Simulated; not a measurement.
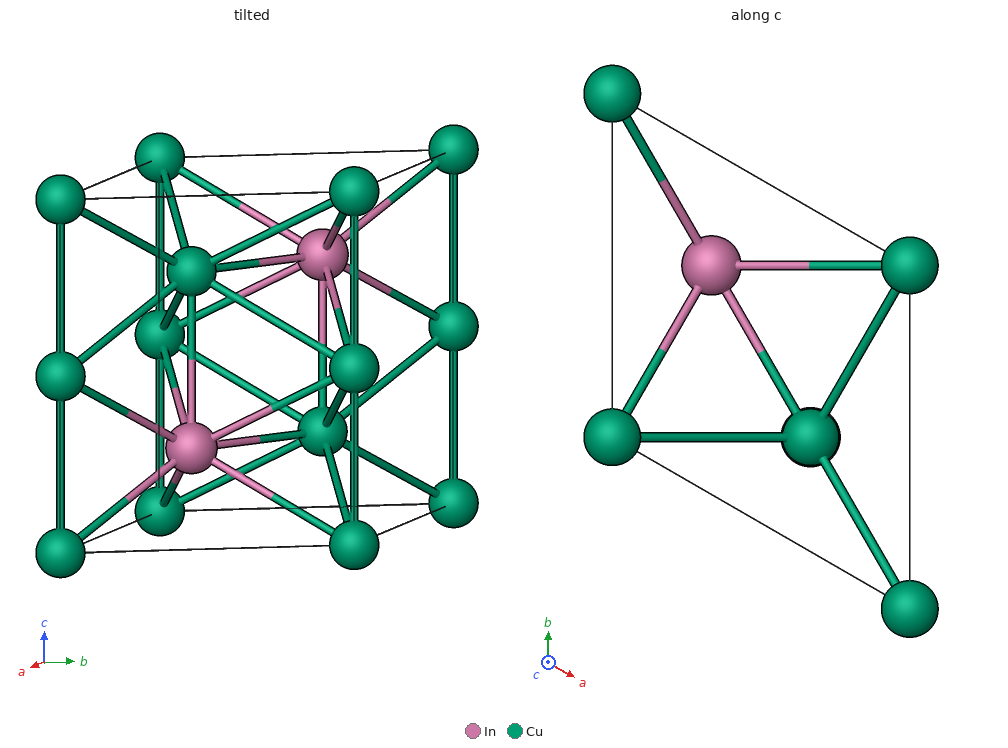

Ball-and-stick drawing of the structure, looking slightly off an axis and along the c axis. The conventional unit cell is outlined; an atom on or near a face, edge or corner is repeated at each equivalent position. Cell: a = 4.39 Å, b = 4.39 Å, c = 5.26 Å, α = 90.00°, β = 90.00°, γ = 120.00°.

The model was built from a structure as deposited in the Crystallography Open Database. Earlier steps of the study, as a rule a relaxation of our own, may have changed the cell and positions, so they can lie some per cent off the listed ones. It was the input of a calculation with the program.

Q: Summary of the structure:

A: The solid is InCu2. The lattice is primitive hexagonal and the space group P6_3/mmc (No. 194). The arrangement is known as Ni₂In type. Cell content: 2 In, 4 Cu, that is 2 formula units. Each In atom has eleven Cu at about 2.5 to 2.9 Å around it. Cu takes two kinds of site: 2c with six Cu and five In (about 2.9 Å to Cu, 2.5 to 2.6 Å to In); 2a with eight Cu and six In (about 2.6 to 2.9 Å to Cu, 2.9 Å to In). The bonds build a three-dimensional framework.

Method used: unnamed code, DFT PBEsol, scalar-relativistic, plane waves, PAW. It ran with plane waves up to 420 eV, Brillouin-zone sampling on a 12×12×8 mesh, Gaussian smearing of 0.1 eV, no spin polarisation.

Q: Is the electronic structure metallic or gapped?

A: No gap: in this calculation bands cross the Fermi level.

Q: List the Bader charges.

A: In +0.31 e; Cu -0.23 to -0.07 e.

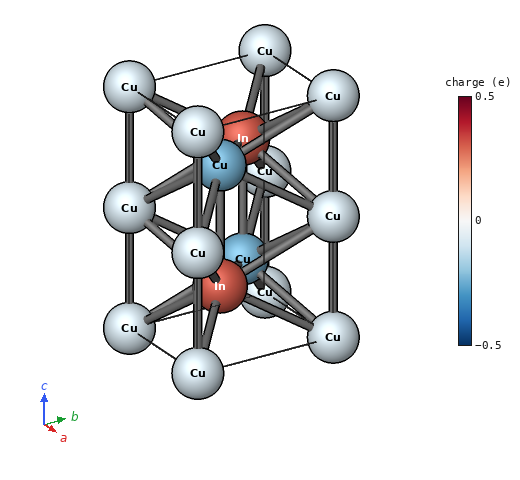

The atoms coloured by those charges. The run's cell of 6 atoms is drawn.

Q: Is this the optimised geometry for these settings?

A: Yes. All forces vanish to within 0.01 eV/Å. The pressure is 0.0 GPa, close to zero.

Cost: a run of the PBEsol single point behind this (6 atoms in its input) needed 2.9 min (wall time) on one thread of Arm Neoverse V2, with a peak memory of 1 GiB. Command: `dft run input.yaml --threads 1 --pin off --max-ram 2560MiB --backend cpu --events-out ev --progress --plain --runs-dir out`. The host was shared with other jobs. The program was a development build.
